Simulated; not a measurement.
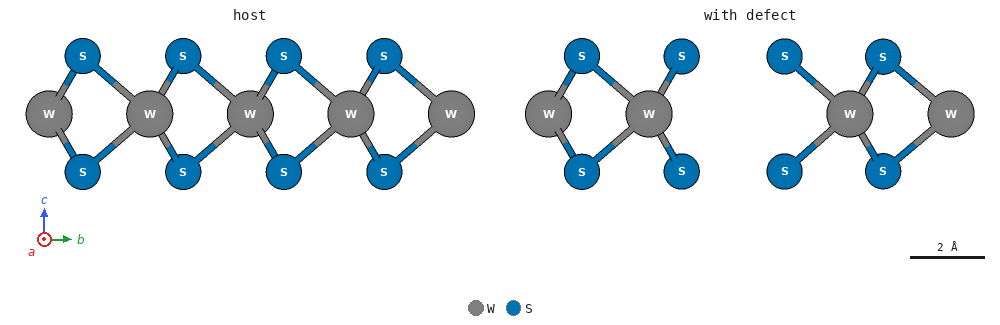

Left: perfect WS2. Right: the same region with one point defect, after relaxing the atoms in a supercell of 48 sites. The picture is a ball-and-stick view of the atoms within 6.0 Å of one point, in a slice 3.4 Å thick across the line of sight, seen along the a axis.

Computed with DFT PBE+D3(BJ), scalar-relativistic, plane waves, PAW. Settings: plane-wave cutoff 420 eV; k-point mesh 2 × 2 × 2; occupations gaussian; smearing width 0.01 eV; collinear spin. The cell is small and the k-mesh coarse, so the numbers are rough. A uniform background neutralises the charged cell. The axes drawn are those of the host's conventional cell.

**Which defect is it?**

A tungsten atom is taken out (a vacancy).

The charge state of the cell is −1.

**How does the lattice respond?**

Around the empty W site the host had 6 S at 2.41 Å; after relaxation the nearest atoms are 6 S at 2.44 Å. Of the host's atoms, a tungsten atom moves furthest from its site, by 0.05 Å.

Wall times, where recorded: PBE+D3(BJ) single point (48 atoms), 54 s on 4 threads of Arm Neoverse V1; PBE+D3(BJ) relaxation (47 atoms), 9.4 min on 4 threads of Arm Neoverse V2. The times give a sense of scale, and aren't a controlled comparison. The machines were shared, so the times are rough. The program was a development build.
